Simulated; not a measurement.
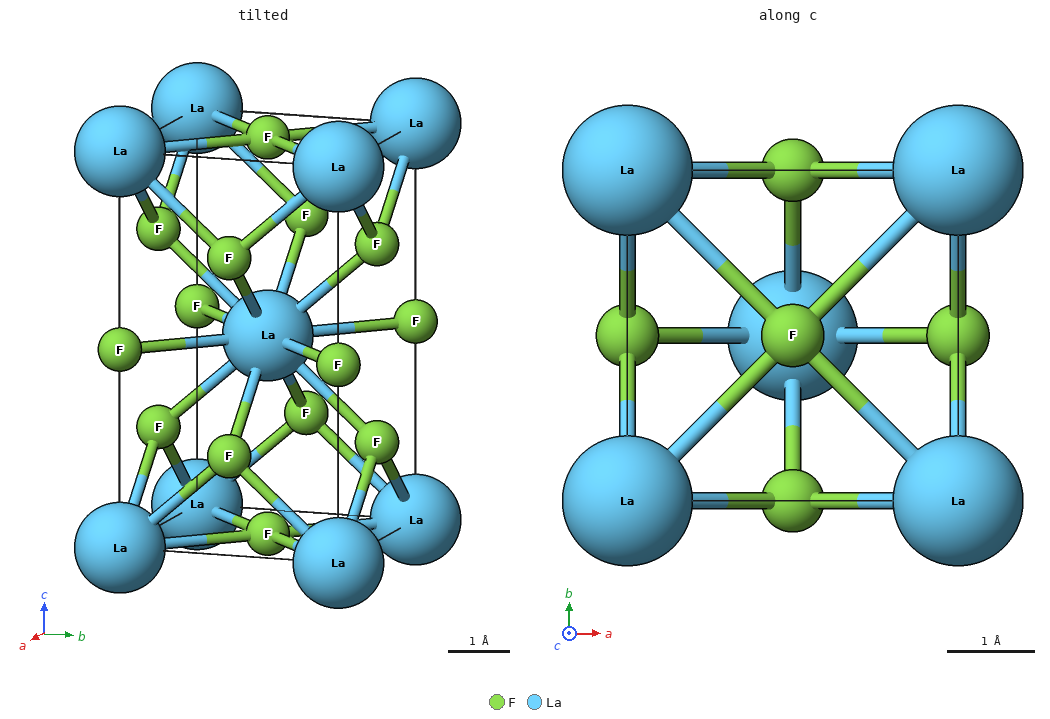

The figure gives a ball-and-stick picture of the atoms, viewed slightly off an axis and along the c axis. The frame is the conventional unit cell; atoms at its boundary are shown with their periodic copies. Cell: a = 3.82 Å, b = 3.82 Å, c = 6.66 Å, α = 90.00°, β = 90.00°, γ = 90.00°.

The model is an entry, possibly a prediction, of the Crystallography Open Database, scaled to 103.9 % of the listed volume; its atoms and cell weren't optimised. It was the input of a calculation with the program.

Notes on the structure:

It has the composition LaF₃. It belongs to space group I4/mmm (No. 139) and has a body-centred tetragonal lattice. One cell contains 2 La, 6 F, 8 atoms in all. The neighbours of F are four La at about 2.5 to 2.7 Å. The neighbours of La are twelve F in a distorted cuboctahedral arrangement at about 2.5 to 2.7 Å. The bonds build a three-dimensional framework.

Method used: DFT, PAW plane waves, LDA, spin-orbit. It ran with 420 eV cutoff, k-points about 0.33 Å⁻¹ apart, Fermi-Dirac smearing of 0.1 eV, no moments seeded, so the run stays non-magnetic, spinor wavefunctions.

Predict the gap.

An insulator at this level, with a gap of 5.14 eV on the k-mesh.

Give the Bader charge of each element.

La +2.32 e; F -0.77 e.

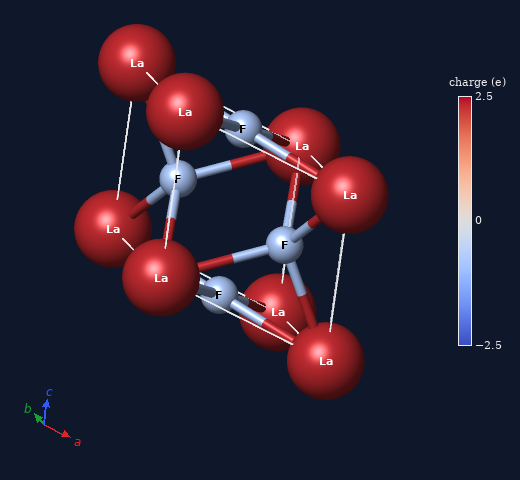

The atoms coloured by those charges. The run's cell of 4 atoms is drawn in a reduced setting, so axes and origin can differ from the first picture.

Does this geometry sit at a stationary point of the energy?

No. All forces vanish to within 0.01 eV/Å. The pressure is -6.7 GPa, so the cell would contract.

Time and hardware: the run behind this (4 atoms in its input) took 29 s on 2 threads (processor not recorded). The program was a development build.
